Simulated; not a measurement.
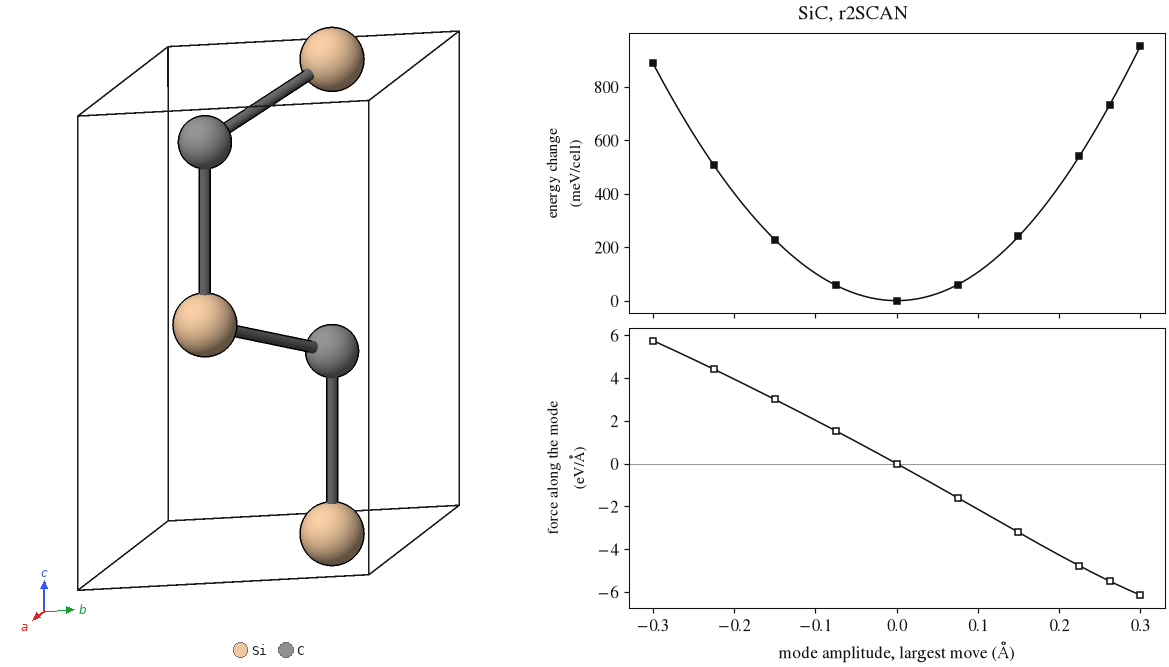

The plot gives the computed energy change and force along the mode against mode amplitude for SiC, space group P6_3mc (No. 186). The cell is drawn beside the plot.

Starting cell:
```yaml
crystal:
  lattice:
    - [3.07600, 0.00000, 0.00000]
    - [-1.53800, 2.66389, 0.00000]
    - [0.00000, 0.00000, 5.04800]
  atoms:
    - { symbol: Si, position: [0.33333, 0.66667, 0.00000] }
    - { symbol: Si, position: [0.66667, 0.33333, 0.50000] }
    - { symbol: C, position: [0.33333, 0.66667, 0.38500] }
    - { symbol: C, position: [0.66667, 0.33333, 0.88500] }
```

Displacement pattern for amplitude 1 (x, y, z for each atom, in the order of the cell):
| atom | x | y | z |
| --- | --- | --- | --- |
| Si1 | 0.00 | 1.00 | 0.00 |
| Si2 | 0.00 | −1.00 | 0.00 |
| C3 | 0.00 | −0.90 | 0.00 |
| C4 | 0.00 | 0.90 | 0.00 |

How it was computed, with an electronic-structure code: a normal mode of the cell frozen into a crystal at growing amplitude, by plane-wave density functional theory with PAW datasets, free energies less that of the undisturbed cell; scalar-relativistic. Level: r2SCAN, no spin polarisation.

- wave cutoff: 500 eV
- k mesh: 12×12×6
- occupations: Gaussian
- smearing width: 0.05 eV
- k shift: (0, 0, 0) (mesh steps)
- start: as given

Question: Is the given structure stable along this path?

Answer: Yes: the energy rises on both sides of the starting structure, which is therefore a minimum along this path.

Question: How does the force along the mode vary with mode amplitude?

Answer: It falls from 5.7 eV/Å at mode amplitude −0.3000 Å to −6.1 eV/Å at 0.3000 Å, and changes sign near 0.000 Å.

Question: What does the calculation give for the harmonic force constant k (E = k x²/2 near the start)?

Answer: 20.9 eV/Å².

Question: What does the calculation give for the phonon wavenumber?

Answer: 274 cm⁻¹.

Caveats: reference crystal is not relaxed.

Timing: 10 of the runs behind this (r2SCAN single point; inputs of 4 atoms) took 2.8 to 6.7 s of wall time each (median 2.8 s), on 1 to 2 threads of AMD EPYC 9R45 (Zen 5) or Intel Xeon Platinum 8488C (Sapphire Rapids). Launch command of the longest: `dft run input.yaml --threads 1 --pin off --max-ram 2560MiB --backend cpu --events-out ev --progress --plain --runs-dir out`. The hosts were shared with other jobs. The program was a development build.
